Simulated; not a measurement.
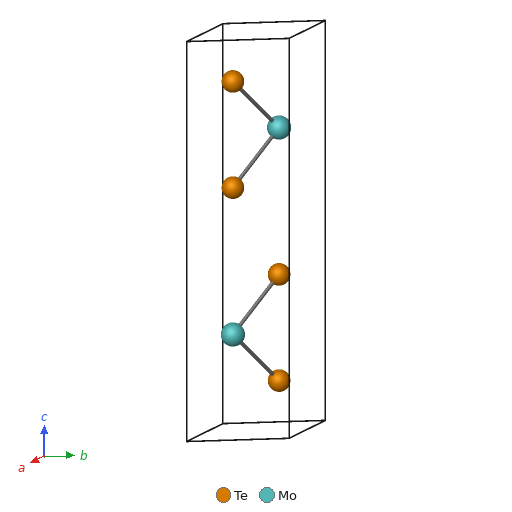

System: Te₂Mo, space group P6_3/mmc (No. 194). The picture shows the conventional cell.

The cell holds 6 atoms.

How it was computed, with an electronic-structure code: volume and cell lengths of one structure relaxed by several density functionals; plane waves with PAW datasets, Γ-centred k mesh. All runs: no spin polarisation.

```json
{"setting": "occupations", "value": "Gaussian"}
{"setting": "smearing width", "value": "0.02 eV"}
```

The space group named is that of the starting cell.

Describe the result: the volume by functional. The cases: PBEsol; PBE+D3(BJ); PBE.

PBE+D3(BJ) gives 24.18 Å³/atom, PBEsol 24.69 Å³/atom and PBE 28.02 Å³/atom. The gap on the k mesh, in eV, is 0.795 for PBEsol, 0.675 for PBE+D3(BJ) and 1.033 for PBE.

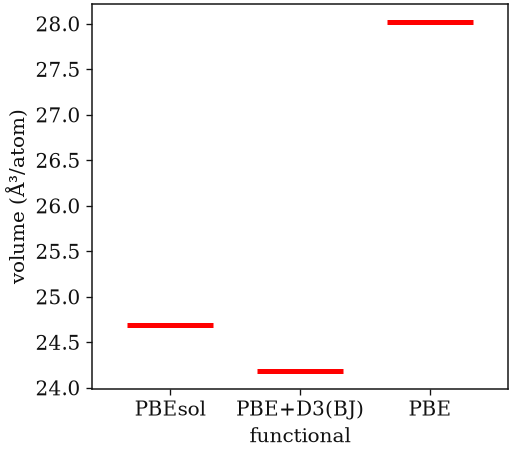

Limits of the calculation: a crossing between the sampled k points may be missed; odd k mesh can miss points on the zone edge.

Wall times with 6 atoms in the input, where recorded: PBE+D3(BJ) cell relaxation, 12 s; PBEsol cell relaxation, 38 s; PBE cell relaxation, 78 s. They ran on one thread of Intel Xeon 6975P-C (Granite Rapids). Each time covers all that its run computed. The hosts were shared with other jobs. The program was a development build.
